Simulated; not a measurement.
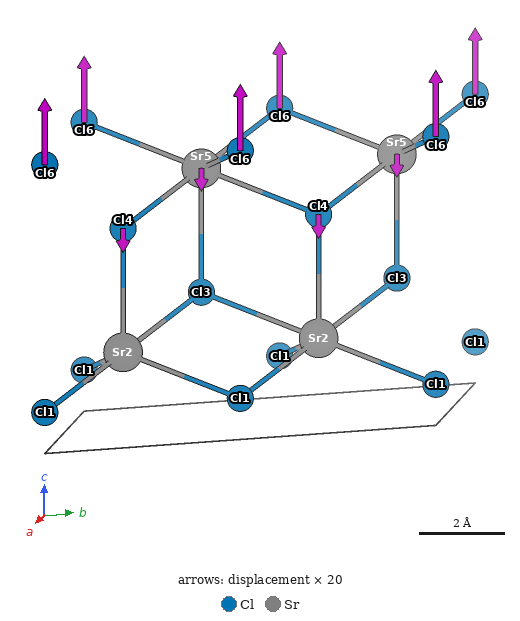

This is a constrained relaxation of a slab of composition SrCl2 (cut from the Fm-3m phase). The starting structure is drawn; purple arrows show the displacements, magnified 20 times.

Style: ball-and-stick. Shown: the 1 × 2 repeat of the cell, outlined in the plane, without the vacuum, slightly off an axis.

Case: clean slab, lower half held. The slab is the (1 1 1) face of SrCl2. 3 atoms are held fixed.

Method: DFT PBE+D3(BJ), scalar-relativistic, plane waves, PAW. Set-up: plane-wave cutoff 420 eV; k-point mesh 6 × 6 × 1; occupations gaussian; smearing width 0.05 eV; no spin polarisation; dipole correction; atoms relaxed in a fixed cell; force threshold 0.03 eV/Å; at most 70 steps.

**Atoms of which element are displaced furthest, and by how much?**

Chlorine: up to 0.082 Å, against 0.029 Å for strontium.

**What happened in the run?**

The atom that moves furthest is Cl6 (0.082 Å along the normal (+c)). By element the largest moves are Cl 0.082 Å, Sr 0.029 Å. The cell stays as it was. Among the contacts that change: Sr5–Cl6 3.013 → 3.051 Å, Cl3–Sr5 3.013 → 2.984 Å. Among the angles between lasting bonds that change: Sr5–Cl6–Sr5 109.5° → 107.4°. Over 2 accepted moves (3 points after the start) the energy falls by 14.3 meV per cell of the calculation. Largest force component left free by the constraints: 0.24 eV/Å at the start, 0.0053 eV/Å at the end. 1 step only repeated the SCF at the same geometry. The run took of the order of 30 core-seconds on a shared host.
